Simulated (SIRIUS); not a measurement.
# TaRu (Pm-3m) in SIRIUS: reference runs

How does TaRu come out in PBE? The cell is run as given.

Everything below comes from runs of SIRIUS 7.10.0. Logs are shortened: lines on timing, memory, paths and dates and some standing lists are left out, and cuts for length are marked. The log counts tension as positive stress, the text compression.

## (1) Starting point

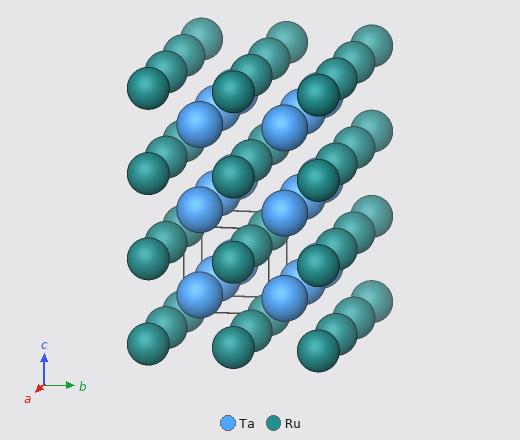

The structure, seen slightly off an axis (tantalum blue, ruthenium teal).

## (2) Single point, PBE

File sirius.json:

```json
{
  "control": {
    "processing_unit": "cpu",
    "verbosity": 2,
    "num_bands_to_print": 23,
    "print_forces": true,
    "print_stress": true
  },
  "parameters": {
    "electronic_structure_method": "pseudopotential",
    "xc_functionals": ["XC_GGA_X_PBE", "XC_GGA_C_PBE"],
    "gk_cutoff": 9.2,
    "pw_cutoff": 18.4,
    "ngridk": [8, 8, 8],
    "shiftk": [0, 0, 0],
    "smearing": "fermi_dirac",
    "smearing_width": 0.0018374661,
    "num_bands": 23,
    "num_mag_dims": 0,
    "num_dft_iter": 100,
    "energy_tol": 1e-08,
    "density_tol": 1e-06
  },
  "iterative_solver": {
    "type": "davidson",
    "min_tolerance": 1e-09,
    "tolerance_scale": [0.1, 0.25]
  },
  "mixer": {
    "type": "anderson",
    "beta": 0.7,
    "max_history": 8
  },
  "settings": {
    "tol_ne": 1e-10,
    "pseudo_grid_cutoff": 6.5
  },
  "unit_cell": {
    "lattice_vectors": [
      [6.022557159182, 0.0, 0.0],
      [0.0, 6.022557159182, 0.0],
      [0.0, 0.0, 6.022557159182]
    ],
    "atom_coordinate_units": "lattice",
    "atom_types": ["Ta", "Ru"],
    "atom_files": {
      "Ta": "Ta.json",
      "Ru": "Ru.json"
    },
    "atoms": {
      "Ta": [
        [0.5, 0.5, 0.5]
      ],
      "Ru": [
        [0.0, 0.0, 0.0]
      ]
    }
  }
}
```

Potentials or basis: PseudoDojo 0.4.1 PBE standard (scalar relativistic).

The run is started by

```
> upf_to_json Ta.upf
> upf_to_json Ru.upf
> OMP_NUM_THREADS=1 sirius.scf --input=sirius.json --output=out.json --task=0
```

Standard output:

```text
[info] SIRIUS version : 7.10.0
[info] number of MPI ranks           : 1
[info] MPI grid                      : 1 1
[info] maximum number of OMP threads : 1
[fft] FFT context for density and potential
[fft] =====================================
[fft]   comm size                             : 1
[fft]   plane wave cutoff                     : 18.4
[fft]   grid size                             : 40 40 40   total : 64000
[fft]   grid limits                           : -19 20   -19 20   -19 20
[fft]   number of G-vectors within the cutoff : 11492
[fft]   local number of G-vectors             : 11492
[fft]   number of G-shells                    : 640
[fft] FFT context for coarse grid
[fft] =====================================
[fft]   comm size                             : 1
[fft]   plane wave cutoff                     : 18.4
[fft]   grid size                             : 40 40 40   total : 64000
[fft]   grid limits                           : -19 20   -19 20   -19 20
[fft]   number of G-vectors within the cutoff : 11492
[fft]   local number of G-vectors             : 11492
[fft]   number of G-shells                    : 640
[unit cell] lattice vectors
[unit cell]   a1 :       6.0225571592      0.0000000000      0.0000000000
[unit cell]   a2 :       0.0000000000      6.0225571592      0.0000000000
[unit cell]   a3 :       0.0000000000      0.0000000000      6.0225571592
[unit cell] reciprocal lattice vectors
[unit cell]   b1 :       1.0432753299      0.0000000000      0.0000000000
[unit cell]   b2 :       0.0000000000      1.0432753299      0.0000000000
[unit cell]   b3 :       0.0000000000      0.0000000000      1.0432753299
[unit cell] unit cell volume :       218.44534353 [a.u.^3]
[unit cell] 1/sqrt(omega)    :         0.06765947
[unit cell] MT volume        :         0.00000000 ( 0.00%)
[unit cell] IT volume        :       218.44534353 (100.00%)
[unit cell] number of atom types : 2
[unit cell] type id : 0 symbol : Ta mt_radius :  14.490000 num_atoms : 1
[unit cell] type id : 1 symbol : Ru mt_radius :  15.830000 num_atoms : 1
[unit cell] total number of atoms : 2
[unit cell] number of symmetry classes : 2
[unit cell] number of PAW atoms : 0
[unit cell] atom id  type id  class id             position                      vector_field
[unit cell] ------------------------------------------------------------------------------------------
[unit cell]      0        0        0      0.50000   0.50000   0.50000      0.00000   0.00000   0.00000
[unit cell]      1        1        1      0.00000   0.00000   0.00000      0.00000   0.00000   0.00000
[unit cell] atom id         position (Cartesian, a.u.)
[unit cell] ---------------------------------------------
[unit cell]      0       3.011279    3.011279    3.011279
[unit cell]      1       0.000000    0.000000    0.000000
[unit cell] class id : 0 atom id : 0
[unit cell] class id : 1 atom id : 1
[unit cell] minimum bond length:     5.215687
[unit cell] total number of pseudo wave-functions: 20
[sym] space group number   : 221
[sym] international symbol : Pm-3m
[sym] Hall symbol          : -P 4 2 3
[sym] space group transformation matrix :
[... 274 lines left out ...]
[find] Free energy (E-TS)             :    -166.20601748 (Ha),    -332.41203495 (Ry)
[find] band gap (eV)                  :       0.00000000
[find] Efermi                         :       0.77440778
[find] iteration : 9, RMS : 3.940586666135e-06, energy difference : 2.378933459113e-07
[find] Hartree energy of density residual : 1.088286592937e-08
[find] | SCF iteration  10 out of 100|
[diagonalize] iterative solver tolerance (occupied, empty): 6.62772e-09 6.62772e-09
[diagonalize] average number of iterations: 3.28571
[find] Total energy                   :    -166.20501900 (Ha),    -332.41003801 (Ry)
[find] Free energy (E-TS)             :    -166.20601748 (Ha),    -332.41203496 (Ry)
[find] band gap (eV)                  :       0.00000000
[find] Efermi                         :       0.77440540
[find] iteration : 10, RMS : 8.441632343990e-07, energy difference : -4.293747224438e-08
[find] Hartree energy of density residual : 4.063568237273e-10
[find] bands are converged : true
[find] iterative solver converged : false
[find] +------------------------------+
[find] | SCF iteration  11 out of 100|
[find] +------------------------------+
[diagonalize] iterative solver tolerance (occupied, empty): 1.65693e-09 1.65693e-09
[diagonalize] average number of iterations: 3.11429
[diagonalize] Lowest band energies
[diagonalize] ik:    0   -1.914744   -1.752129   -0.811454   -0.811454   -0.811454   -0.514181   -0.514181   -0.514181    0.451379    0.561033    0.561033    0.688310    0.688310    0.688310    0.810373    0.810373    0.920389    0.920389    0.920389    1.065016    1.065016    1.065016    1.378692
[diagonalize] ik:    1   -1.914698   -1.752083   -0.811939   -0.811361   -0.811361   -0.515922   -0.514180   -0.514180    0.463858    0.567306    0.570280    0.687256    0.687256    0.692375    0.796286    0.815230    0.884415    0.884415    0.911994    1.027636    1.114283    1.114283    1.325398
[diagonalize] ik:    2   -1.914587   -1.751973   -0.813103   -0.811135   -0.811135   -0.520070   -0.514178   -0.514178    0.498449    0.585585    0.592450    0.685837    0.685837    0.703386    0.760485    0.823894    0.829816    0.829816    0.890950    0.962819    1.207919    1.207919    1.330247
[diagonalize] ik:    3   -1.914475   -1.751864   -0.814260   -0.810908   -0.810908   -0.524141   -0.514176   -0.514176    0.546146    0.609189    0.613338    0.686685    0.686685    0.716780    0.716906    0.789013    0.789013    0.815740    0.867930    0.931536    1.310286    1.310286    1.327146
[diagonalize] ik:    4   -1.914429   -1.751818   -0.814737   -0.810814   -0.810814   -0.525806   -0.514176   -0.514176    0.582192    0.602401    0.634833    0.688137    0.688137    0.689062    0.723695    0.773377    0.773377    0.803009    0.857347    0.932446    1.289500    1.316873    1.336496
[diagonalize] ...
[diagonalize] ik:   30   -1.914074   -1.751135   -0.814680   -0.814680   -0.812302   -0.523307   -0.523307   -0.518445    0.590207    0.601943    0.626543    0.626543    0.722627    0.722627    0.762666    0.778360    0.864251    0.924846    1.021892    1.021892    1.064990    1.109901    1.241391
[diagonalize] ik:   31   -1.914060   -1.751108   -0.813973   -0.813815   -0.813815   -0.522220   -0.522220   -0.521803    0.607449    0.632617    0.632617    0.653948    0.665854    0.665854    0.780727    0.780727    0.887921    0.887921    0.992416    1.087203    1.130140    1.130140    1.137291
[diagonalize] ik:   32   -1.914025   -1.751043   -0.814433   -0.813841   -0.813672   -0.523538   -0.522311   -0.521869    0.612629    0.622428    0.636421    0.654928    0.667104    0.686239    0.768990    0.777616    0.888543    0.913509    1.031574    1.058646    1.075422    1.129168    1.165684
[diagonalize] ik:   33   -1.913991   -1.750977   -0.814313   -0.814313   -0.813618   -0.523572   -0.523572   -0.522161    0.623128    0.631207    0.631207    0.643173    0.685029    0.685029    0.763687    0.772128    0.902405    0.927154    1.050011    1.052209    1.082445    1.082445    1.178658
[diagonalize] ik:   34   -1.913957   -1.750912   -0.814161   -0.814161   -0.814161   -0.523682   -0.523682   -0.523682    0.637535    0.637535    0.637535    0.666791    0.666791    0.666791    0.764113    0.764113    0.928122    0.928122    1.028770    1.053676    1.113687    1.113687    1.113687
[find] Charges and magnetic moments
[find] --------------------------------------------------------------------------------
[find] total charge          : 29.000000
[find] Energy
[find] --------------------------------------------------------------------------------
[find] valence_eval_sum               :      -6.93056483
[find] <rho|V^{XC}>                   :     -24.19107625
[find] <rho|E^{XC}>                   :     -31.85607959
[find] <mag|B^{XC}>                   :       0.00000000
[find] <rho|V^{H}>                    :      47.60374456
[find] one-electron contribution      :     -30.34323315 (Ha),     -60.68646630 (Ry)
[find] hartree contribution           :      23.80187228
[find] xc contribution                :     -31.85607959
[find] ewald contribution             :    -127.80757008
[find] PAW contribution               :       0.00000000
[find] smearing (-TS)                 :      -0.00099847
[find] SCF correction                 :      -0.00000848
[find] Total energy                   :    -166.20501901 (Ha),    -332.41003802 (Ry)
[find] Free energy (E-TS)             :    -166.20601748 (Ha),    -332.41203496 (Ry)
[find] band gap (eV)                  :       0.00000000
[find] Efermi                         :       0.77440500
[find] iteration : 11, RMS : 3.556687945775e-07, energy difference : -6.130562724138e-09
[find] Hartree energy of density residual : 5.469147598468e-11
[find] bands are converged : true
[find] iterative solver converged : true
[find] converged after 12 SCF iterations!
[find] Charges and magnetic moments
[find] --------------------------------------------------------------------------------
[find] total charge          : 29.000000
[find] Energy
[find] --------------------------------------------------------------------------------
[find] valence_eval_sum               :      -6.93056483
[find] <rho|V^{XC}>                   :     -24.19107625
[find] <rho|E^{XC}>                   :     -31.85607959
[find] <mag|B^{XC}>                   :       0.00000000
[find] <rho|V^{H}>                    :      47.60374456
[find] one-electron contribution      :     -30.34323315 (Ha),     -60.68646630 (Ry)
[find] hartree contribution           :      23.80187228
[find] xc contribution                :     -31.85607959
[find] ewald contribution             :    -127.80757008
[find] PAW contribution               :       0.00000000
[find] smearing (-TS)                 :      -0.00099847
[find] SCF correction                 :      -0.00000848
[find] Total energy                   :    -166.20501901 (Ha),    -332.41003802 (Ry)
[find] Free energy (E-TS)             :    -166.20601748 (Ha),    -332.41203496 (Ry)
[find] band gap (eV)                  :       0.00000000
[find] Efermi                         :       0.77440500
[ground_state] === stress tensor components [kbar] ===
[ground_state] === stress_kin ===
[ground_state] -44601.164876    0.000000    0.000000
[ground_state]     0.000000-44601.164876    0.000000
[ground_state]     0.000000    0.000000-44601.164876
[ground_state] === stress_har ===
[ground_state] -10685.741894    0.000000    0.000000
[ground_state]     0.000000-10685.741894   -0.000000
[ground_state]     0.000000   -0.000000-10685.741894
[ground_state] === stress_ewald ===
[ground_state] 57378.625081    0.000000   -0.000000
[ground_state]     0.00000057378.625081    0.000000
[ground_state]    -0.000000    0.00000057378.625081
[ground_state] === stress_vloc ===
[ground_state] 10917.757724    0.000000    0.000000
[ground_state]     0.00000010917.757724   -0.000000
[ground_state]     0.000000   -0.00000010917.757724
[ground_state] === stress_xc ===
[ground_state] -9934.707285    0.000000    0.000000
[ground_state]     0.000000-9934.707285    0.000000
[ground_state]     0.000000    0.000000-9934.707285
[ground_state] === stress_core ===
[ground_state] 20212.699438    0.000000    0.000000
[ground_state]     0.00000020212.699438    0.000000
[ground_state]     0.000000    0.00000020212.699438
[ground_state] === stress_nonloc ===
[ground_state] -23260.910704    0.000000   -0.000000
[ground_state]     0.000000-23260.910704   -0.000000
[ground_state]    -0.000000   -0.000000-23260.910704
[ground_state] === stress_us_nl ===
[ground_state] -23260.910704    0.000000   -0.000000
[ground_state]     0.000000-23260.910704   -0.000000
[ground_state]    -0.000000   -0.000000-23260.910704
[ground_state] === stress_total ===
[ground_state]    26.557485    0.000000    0.000000
[ground_state]     0.000000   26.557485    0.000000
[ground_state]     0.000000    0.000000   26.557485
[ground_state] ==== total Forces in Ha/bohr =====
[ground_state] atom:    0, force:       0.0000000      0.0000000      0.0000000
[... 14 lines left out ...]
[ground_state] atom:    0, force:       0.0000000      0.0000000      0.0000000
[ground_state] atom:    1, force:       0.0000000      0.0000000      0.0000000
[~DFT_ground_state] local op. applied: 22418
[~DFT_ground_state] evp. work count: 3991.2
[~DFT_ground_state] number of iterative solver steps: 1296
```

It took 58 s on 1 thread of Arm Neoverse V1, shared host; peak memory 0.37 GiB.

What came out:

* Free energy: -4522.6961 eV
* Pressure: -2.7 GPa
* Band gap on the k mesh: none (metal or under the smearing width)

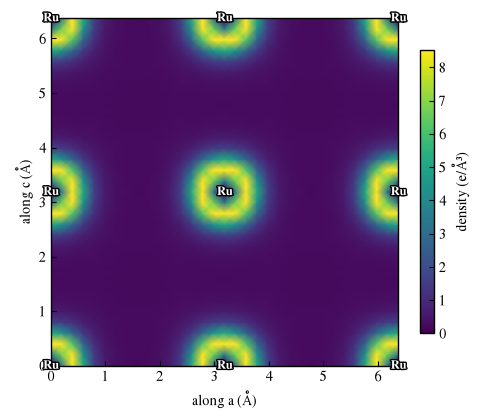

Electron density as the program wrote it (valence pseudo-density with augmentation) in the ac plane at y = 0.000 (fractional), which holds Ru.

The run has no spin-orbit coupling, so splittings on Ta are missing.
